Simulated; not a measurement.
AlNi: phonon calculation

AlNi (2 atoms in the cell), computed with DFT PBEsol, scalar-relativistic, plane waves, PAW, no spin polarisation.

The structure derives from a Materials Project entry. It belongs to a series of runs on one base structure; here: response run with phbase. Figures and captions count atoms from 1; the log counts them from 0 in places.

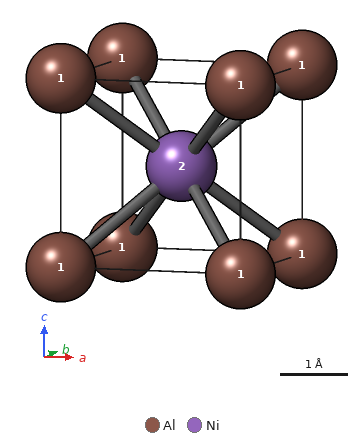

Figure 1. The structure (ball-and-stick view of the cell of the calculation, seen slightly off an axis; atoms are numbered from 1 in the order of the input).

### Key numbers

| quantity | value |
| --- | --- |
| outcome | converged |
| space group (tolerance 0.01 Å) | Pm-3m (221) |
| electrons treated | 21 |
| free energy | −6330.8943 eV |
| Fermi energy | 14.192 eV |
| gap on the k-point mesh | none (metallic) |
| hardware | 1 thread of Arm Neoverse V1, 24 GiB of memory available, shared host |
| wall time | 72 s |
| peak memory | 0.87 GiB |

Results are sensitive to the k-point mesh. The program warns: the structure was made exactly symmetric. The run has no spin polarisation, so a magnetic state may lie lower.

### Input
```yaml
crystal:
  lattice:
    - [2.0240845329, -2.0240834525, 0.0]
    - [2.0240845329, 2.0240834525, 0.0]
    - [0.0, 0.0, 2.8647504702]
  atoms:
    - { symbol: Al, position: [0.0, 0.0, 0.0] }
    - { symbol: Ni, position: [0.5, 0.5, 0.5] }
basis:
  ecutwfc: 420
kpoints:
  mp_grid: { grid: [16, 16, 14] }
hamiltonian:
  xc: pbesol
scf:
  occupations: { method: fermi_dirac, width: 0.15 }
output:
  eigenvalues: true
phonons:
  method: dfpt
```

Launch command:
```bash
dft run input.yaml --threads 1 --pin off --max-ram 3072MiB --backend cpu --events-out ev --progress --plain --runs-dir out
```

### Output
```
Warning: crystal.lattice, of which some number shows no typed digit to judge by, misses the space group found at crystal.symmetry.tolerance 1.0e-5 by more than rounding, which is why this is a warning: the operation that it misses by the most changes a squared length by the fraction 1.07e-6, and from 1e-6 on that is taken for a strain and not for rounding. The run uses the lattice that is a stretch of the typed one, with no rotation, onto the one that keeps every operation to a double's rounding (on a very oblique basis the stretch itself rounds by more); the deck's lattice vector that moved farthest moved by 7.64e-7 Å. To run the lattice as typed, set crystal.symmetry.tolerance under 1.06e-6, the least fraction by which an operation that the lattice misses changes a squared length (the same key also sets how far an atom may lie from its image, so lowering it can lose operations that the atoms keep only within it), or set crystal.symmetry.detect: false (a key that needs symmetry detection or time reversal refuses this as the deck is read). crystal.lattice made exact, in Å and degrees: [[2.024083992700072, -2.024083992700072, 0.0], [2.024083992700072, 2.024083992700072, 0.0], [0.0, 0.0, 2.8647504702]]. Pasted over the deck's crystal.lattice, beside positions in fractional coordinates, it runs the same cell (given as lengths and angles, that cell in the form's own orientation, a rigid turn of the misfit's size from the one run here, for which a checkpoint.post_process_only pass over this run's state can be refused: where this run relaxes nothing, give such a pass this deck's own crystal.lattice, as typed; behind a relaxation, as crystal.lattice, the state's own cell, identity.cell in its checkpoint.json), and a matrix so pasted ends this notice, except on a very skew basis of the lattice, where the rounding of the pasted numbers themselves can read as a misfit: the cell is then moved again, and that move is told again. The lattice as run is in this notice's lattice.as_run_ang field (Run.prep()["deck_notices"] in Python, the deck_notice line of an events file, deck_notices of dft run --dry-run=json, or deck_notices in record.json in the deck's checkpoint.write directory).
zone centre: on kpoints.mp_grid the ground state, and the responses unless they are solved on pairs of k-points, stand on 584 of the mesh's 3584 k-points, reduced under 8 symmetry operations, with k and −k counted as one. Each operation leaves every solved displacement unchanged or reverses it
Engine: dft, aarch64-unknown-linux-gnu
Pseudopotentials: kind: paw
Pseudopotential: Al, paw, valence charge 3, recommended cutoff 420 eV (normal), Al.paw
Pseudopotential: Ni, paw, valence charge 18, recommended cutoff 420 eV (normal), Ni.paw
Functional definition: PBEsol
  exchange = pbesol_x
  correlation = pbesol_c
Crystal: 2 atoms, lattice volume = 23.473 Å³
Basis set: ecut = 420 eV, 461 PW (Γ), exchange–correlation on 40×40×40 points (8 copies of the dense FFT grid, shifted against one another)
Bands: 15, of which v1, the nominal top of the filled ones, is band 11 counted from 1 (10 counted from 0)
Symmetry: 16 space group operations
k-points: 584 of 3584 (irreducible under 8 space group operations)
Non-local potential: Al, projectors of the file, l = 0: 2, l = 1: 2, l = 2: 1
Non-local potential: Ni, projectors of the file, l = 0: 3, l = 1: 2, l = 2: 3, l = 3: 1
PAW form: soft (Blöchl's): semilocal exchange-correlation on the pseudo side does not see the compensation charge
PAW frozen core: Al, regenerated for the run's functional, and the local potential with it (the file was generated under x = pbe(κ = 0.804, μ = 0.2195149727645171), c = pbe(β = 0.06672455060314922))
PAW frozen core: Ni, regenerated for the run's functional, and the local potential with it (the file was generated under x = pbe(κ = 0.804, μ = 0.2195149727645171), c = pbe(β = 0.06672455060314922))
PAW one-centre angular grid: Al, 110 points (default); XC on 64 Gauss nodes
PAW one-centre angular grid: Ni, 590 points (default); XC on 64 Gauss nodes
Initial density: superposition of atomic densities (neutral atoms: chi_scale 0, normalization atom), corrected by the library's trained network
Initial wavefunctions: pseudopotential atomic-orbital guess
Functional: x = pbesol(κ = 0.804, μ = 0.12345679012345678), c = pbesol(β = 0.046)
SCF iter   1: F=—  HF=-6330.902291 eV  |F-HF|=—  |Δ(HF+E_count)|=         —  Δρ=2.07e-2  dr2=5.99e-2  ethr=1.77e-3  ⟨swp⟩=4.4  Hψ=39348  notcnv=0
preconditioner: auto → none  [metal: Δε(μ)=0.017 eV  Ē_g=9.753 eV  σ=0.150 eV  W_gap=0.03  n_scr=6 (ndim 8)  ℏωp=27.6 eV  f_vac=0.000  D(μ)=0.87/eV (n_scr^D=6)  sad-step TF]
SCF iter   2: F=—  HF=-6330.895397 eV  |F-HF|=—  |Δ(HF+E_count)|=   6.89e-3  Δρ=7.59e-3  dr2=9.29e-3  ethr=2.85e-4  ⟨swp⟩=1.7  Hψ=14101  notcnv=0  defer=3
SCF iter   3: F=—  HF=-6330.894332 eV  |F-HF|=—  |Δ(HF+E_count)|=   1.07e-3  Δρ=1.19e-3  dr2=2.49e-4  ethr=4.42e-5  ⟨swp⟩=1.0  Hψ=8762  notcnv=0  defer=3
SCF iter   4: F=—  HF=-6330.894300 eV  |F-HF|=—  |Δ(HF+E_count)|=   3.20e-5  Δρ=8.46e-5  dr2=3.63e-7  ethr=1.19e-6  ⟨swp⟩=1.2  Hψ=8942  notcnv=0  defer=3
SCF iter   5: F=—  HF=-6330.894307 eV  |F-HF|=—  |Δ(HF+E_count)|=   7.55e-6  Δρ=7.47e-6  dr2=7.24e-9  ethr=1.73e-9  ⟨swp⟩=2.0  Hψ=14807  notcnv=0  defer=3
SCF iter   6: F=—  HF=-6330.894307 eV  |F-HF|=—  |Δ(HF+E_count)|=   1.40e-9  Δρ=1.51e-6  dr2=2.89e-10  ethr=3.45e-11  ⟨swp⟩=1.1  Hψ=8973  notcnv=0  defer=3
SCF iter   7: F=-6330.894307 eV  HF=-6330.894307 eV  |F-HF|=8.19e-12  |Δ(HF+E_count)|=  4.82e-11  Δρ=2.45e-7  dr2=7.44e-12  ethr=1.00e-12  ⟨swp⟩=4.2  Hψ=39797  notcnv=0
the search or the solves at the SCF's close seem to have found levels that the self-consistency loop had missed (the run counts 2). By its estimate they hold under 1e-12 electrons; where the run keeps them, the occupations were computed again with them
SCF 1 converged in 7 iterations: F = -6330.894307 eV  dr2 = 7.44e-12
  greatest PAW one-centre occupation: 1.001 electrons in one spin orbital (limit 2), on the Ni atom at site 1 (counted from 0), in its partial waves of l = 1
DFPT response loops at Γ: preconditioner auto → Kerker (q_TF=auto, 2.678 Å⁻¹) (partly filled bands, converged f_vac=0.000); β = 1.00, the filter's whole step (`scf.mixing.beta` (0.50) is not read by the response loops under this deck's `scf.mixing.preconditioner`; to damp them name `kerker` or `kerker_dos`, under which they read `scf.mixing.beta`, and type it under 1.00, their step now; both keys bind the ground state too); Broyden in place of MSR1
SCF converged after 7 iterations
Free energy (F): -6330.894307 eV
Harris-Foulkes:  -6330.894307 eV  (|F-HF|=8.19e-12)
Internal energy: -6330.831765 eV  (E = F + TS)
E sigma→0 (E₀):  -6330.863036 eV
Entropy (-TS):   -0.062542 eV (-31.271 meV/atom)
Fermi energy:    14.192082 eV
--- Per-component energies (eV) ---
  E_band       = -332.115938
  E_kinetic    = 312.050782
  E_local      = -4420.056229  (includes V_loc(G=0)·N_el)
  E_nonlocal   = 648.623608
  E_hartree    = 1900.530331
  E_xc         = -125.895167
  E_vxc        = -141.125615  (∫ρ·V_xc dr)
  E_paw        = -2052.700745  (= ΣΔE_a)
  E_vpaw       = -532.669773  (= ΣTr[D̂ρ^β])
  E_aug_tail   = 0.000394  (compensation charges beyond the density's cutoff)
  E_ewald      = -2593.601166
  E_core_change = 0.216428  (= ΣΔE_core)
  E_smearing   = -0.062542  (= −TS)
  E_closure    = -0.000000  (closes the sum)
  Σ components = -6330.894307   (vs F -6330.894307, Δ=0.00e0)
--- Band table (eV; the first three rows and the last of 584) ---
  k-point 0: bands = ["-88.8864", "-49.4342", "-49.4342", "-49.4337", "2.8784", "10.8253", "10.8253", "12.5873", "12.5873", "12.5892", "19.7016", "19.7302", "19.7302", "22.3410", "22.3471"]
  k-point 1: bands = ["-88.8864", "-49.4349", "-49.4341", "-49.4341", "2.9735", "10.8185", "10.8481", "12.5451", "12.5451", "12.5937", "18.7204", "19.8560", "19.8560", "22.3506", "23.2293"]
  k-point 2: bands = ["-88.8861", "-49.4384", "-49.4338", "-49.4338", "3.2577", "10.7736", "10.9128", "12.4313", "12.4313", "12.6064", "17.1152", "20.2211", "20.2211", "22.3608", "24.5124"]
  k-point 583: bands = ["-88.8818", "-49.4548", "-49.4548", "-49.4541", "9.9641", "9.9646", "9.9646", "13.1613", "13.1626", "16.0998", "16.1011", "16.1011", "18.0459", "18.7268", "18.7268"]
--- Phonons (Γ-DFPT): 4 representative perturbations + reference, on 584 of 3584 k-points (Σ response iterations 12) ---
  k mesh reduced under 8 symmetry operations, with k and −k counted as one. Each operation leaves every solved displacement unchanged or reverses it
  ASR residual: 5.476e-4 → 0.000e0 eV/Å²; symmetrization residual: 1.165e-6 eV/Å²
  ASR residual per site (eV/Å²): 7.55e-5 5.48e-4
  Γ frequencies (cm⁻¹): 0.00 0.00 0.00 302.00 302.00 302.09
  non-analytic LO–TO correction: not included (Born effective charges unavailable; polar crystals: no LO–TO splitting at Γ)
```

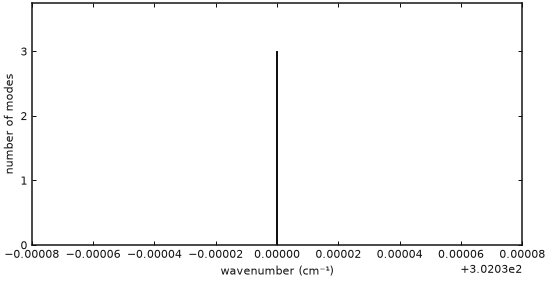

Figure 2. Optical phonons at the zone centre (no LO–TO term); neighbouring modes closer than 3 cm⁻¹ are counted in one stick. 3 modes from 302 to 302 cm⁻¹, none imaginary.

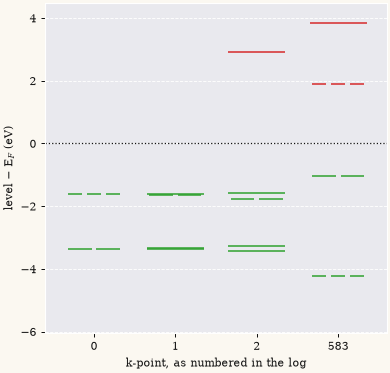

Figure 3. Kohn–Sham levels near the Fermi level (dotted) at the few k-points that the log prints; levels within 0.02 eV of each other stand side by side. The system is metallic on the full mesh.
